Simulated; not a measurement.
The input:

```
crystal:
  lattice:
    - [0.0, 3.0470447706, 3.0470447706]
    - [3.0470447706, 0.0, 3.0470447706]
    - [3.0470447706, 3.0470447706, 0.0]
  atoms:
    - { symbol: Hg, position: [0.0, 0.0, 0.0] }
    - { symbol: Te, position: [0.5, 0.5, 0.5] }
basis:
  ecutwfc: 500
kpoints:
  mp_grid: { grid: [12, 12, 12] }
  band_path:
    path:
      - [[0.0, 0.0, 0.0], [0.5, 0.0, 0.5], [0.625, 0.25, 0.625]]
      - [[0.375, 0.375, 0.75], [0.0, 0.0, 0.0], [0.5, 0.5, 0.5], [0.5, 0.25, 0.75], [0.5, 0.0, 0.5]]
    npoints: 14
hamiltonian:
  xc: r2scan
scf:
  occupations: { method: gaussian, width: 0.1 }
  n_extra_bands: 6
output:
  forces: true
  stress: true
  eigenvalues: true
  populations: true
  dos: { projected: true, de: 0.02, nscf_kmesh: { grid: [18, 18, 18] } }
  bader: true
  write_density: true
  write_potential: true
  elf: true
  volumetric_format: npy
```

Run as:
```bash
dft run input.yaml --threads 1 --pin off --max-ram 2560MiB --backend cpu --events-out ev --progress --plain --runs-dir out
```

Predict the main features of the band structure and density of states. The path is Γ–X–U|K–Γ–L–W–X.

A metal: 3 bands cross the Fermi level along this path. Bands cross the Fermi level on every line of the path. The density of states at the Fermi level isn't well fixed here: it changes fast, and within 0.3 eV it runs from 0.29 to 1.3 per eV and cell.

Spin-orbit coupling is left out, which matters for Hg.

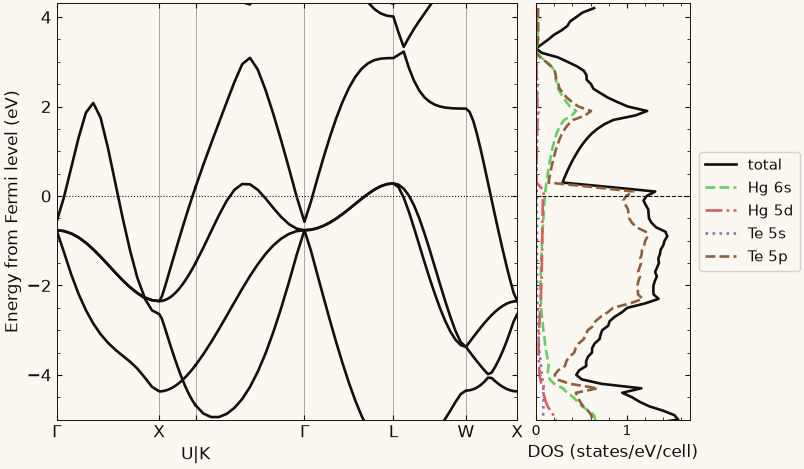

Band structure and density of states. Energies are counted from the Fermi level. The partial curves are projected on Löwdin-orthogonalised atomic shells.

Run time: the r2SCAN single point behind this (2 atoms in its input) took 95 s of wall time on one thread of Intel Xeon at 2.5 GHz (Skylake/Cascade Lake), with a peak memory of 0.58 GiB. The host was shared, and the program was a development build.
